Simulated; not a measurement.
Here is a crystal structure:

```cif
data_structure
_symmetry_space_group_name_H-M 'P 1'
_symmetry_Int_Tables_number 1
_cell_length_a 5.6725
_cell_length_b 5.6725
_cell_length_c 5.6725
_cell_angle_alpha 90.000
_cell_angle_beta 90.000
_cell_angle_gamma 90.000
_cell_volume 182.53
loop_
_atom_site_label
_atom_site_type_symbol
_atom_site_fract_x
_atom_site_fract_y
_atom_site_fract_z
_atom_site_occupancy
Ge1 Ge 0.00000 0.00000 0.00000 1
Se1 Se 0.50000 0.00000 0.00000 1
Ge2 Ge 0.00000 0.50000 0.50000 1
Se2 Se 0.50000 0.50000 0.50000 1
Ge3 Ge 0.50000 0.00000 0.50000 1
Se3 Se 0.00000 0.00000 0.50000 1
Ge4 Ge 0.50000 0.50000 0.00000 1
Se4 Se 0.00000 0.50000 0.00000 1
```

Question: Before looking at a picture, describe the arrangement of atoms.

Answer: It has the composition GeSe. Space group: Fm-3m (No. 225). Lattice: face-centred cubic. Among the common structure types it is rock salt (NaCl type). Atoms per cell: 8 (4 Ge, 4 Se). Each Ge has six Se in an octahedral arrangement at 2.84 Å. The neighbours of Se are six Ge in an octahedral arrangement at 2.84 Å. The bonds build a three-dimensional framework.

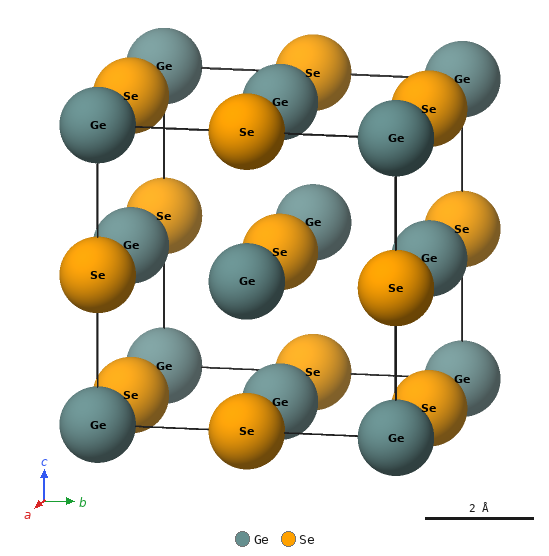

The structure above is drawn in spheres-only style and viewed slightly off an axis. One conventional unit cell is framed, with atoms on its boundary repeated. Colours: germanium teal, selenium orange.

The model was built from a structure listed in the Materials Project. Earlier steps of the study may have refined or changed the cell and positions. A calculation with the program used it as input.

Run time: the PBE+D3(BJ)+ATM single point behind this (2 atoms in its input) took 1.3 s of wall time on one thread of Arm Neoverse N1. Command: `dft run input.yaml --threads 1 --pin off --max-ram 1331MiB --backend cpu --events-out ev --progress --plain --runs-dir out`. The host was shared with other jobs. The program was a development build.
